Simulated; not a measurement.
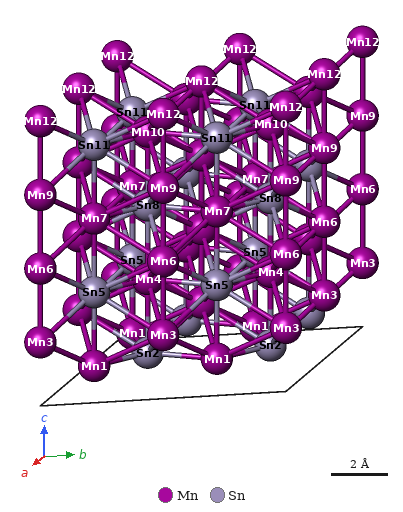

A slab of composition Mn₂Sn (cut from the P6_3/mmc phase), before the relaxation. The picture is a ball-and-stick view of the 2 × 2 repeat of the cell, outlined in the plane, without the vacuum, seen slightly off an axis.

Case: (0 0 1) slab, atoms relaxed. The slab is the (0 0 1) face of Mn2Sn.

Level of theory: DFT PBE, scalar-relativistic, plane waves, PAW.

Input file:
```yaml
crystal:
  lattice:
    - [4.5018666838, 0.0, 0.0]
    - [-2.2509333419, 3.8987309126, 0.0]
    - [0.0, 0.0, 24.6072492039]
  atoms:
    - { symbol: Mn, position: [0.6666666667, 0.3333333333, 0.3047882328], spin: 3.2 }
    - { symbol: Sn, position: [0.3333333333, 0.6666666667, 0.3047882328] }
    - { symbol: Mn, position: [0.0, 0.0, 0.3605630235], spin: 3.48 }
    - { symbol: Mn, position: [0.3333333333, 0.6666666667, 0.4163378141], spin: 3.2 }
    - { symbol: Sn, position: [0.6666666667, 0.3333333333, 0.4163378141] }
    - { symbol: Mn, position: [0.0, 0.0, 0.4721126047], spin: 3.48 }
    - { symbol: Mn, position: [0.6666666667, 0.3333333333, 0.5278873953], spin: 3.2 }
    - { symbol: Sn, position: [0.3333333333, 0.6666666667, 0.5278873953] }
    - { symbol: Mn, position: [0.0, 0.0, 0.5836621859], spin: 3.48 }
    - { symbol: Mn, position: [0.3333333333, 0.6666666667, 0.6394369765], spin: 3.2 }
    - { symbol: Sn, position: [0.6666666667, 0.3333333333, 0.6394369765] }
    - { symbol: Mn, position: [0.0, 0.0, 0.6952117672], spin: 3.48 }
basis:
  ecutwfc: 420
kpoints:
  mp_grid: { grid: [9, 9, 1] }
hamiltonian:
  xc: pbe
scf:
  occupations: { method: gaussian, width: 0.1 }
output:
  forces: true
  eigenvalues: true
  populations: true
  write_density: true
  write_potential: true
  elf: true
  volumetric_format: npy
magnetization:
  spin_polarized: true
relax:
  adjacent_minimum: "off"
  f_tol: 0.02
  max_steps: 60
efield:
  axis: 3
  dipole_correction: true
  ramp_width: 0.04
checkpoint:
  read: start.run
  write: ck
  compress: false
  write_wavefunctions: false
  write_every: 100000
```

Command:
```bash
dft run input.yaml --threads 2 --pin off --max-ram 5120MiB --backend cpu --events-out ev --progress --plain --runs-dir out
```

Q: What does the optimiser find from here?

A: The energy falls by 0.418 eV per cell of the calculation in 5 accepted moves (6 points after the start). Largest force component: 0.96 eV/Å at the start, 0.016 eV/Å at the end. 1 step only repeated the SCF at the same geometry. The largest move relative to the layer's centre is that of Sn11, 0.39 Å along the normal (+c). Largest moves by element: Sn 0.39 Å, Mn 0.28 Å. The cell doesn't change. Some distances before and after: Mn9–Sn11 2.939 → 3.184 Å, Sn11–Mn12 2.939 → 2.695 Å, Mn9–Mn12 2.745 → 2.552 Å, Mn6–Mn7 2.939 → 3.087 Å.

The end point in the same view:

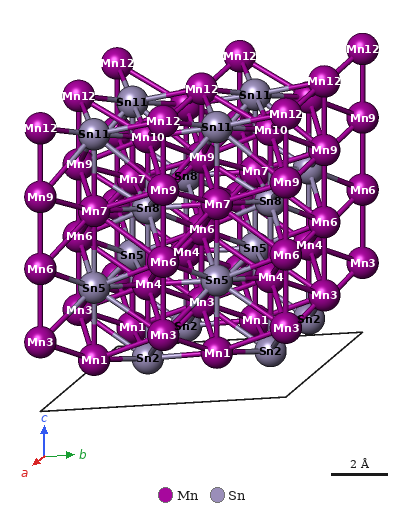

Time and hardware: the PBE relaxation behind this (12 atoms in its input) took 5 min of wall time on 2 threads of Intel Xeon 6975P-C (Granite Rapids), with a peak memory of 1.6 GiB. The host was shared with other jobs. The program was a development build.
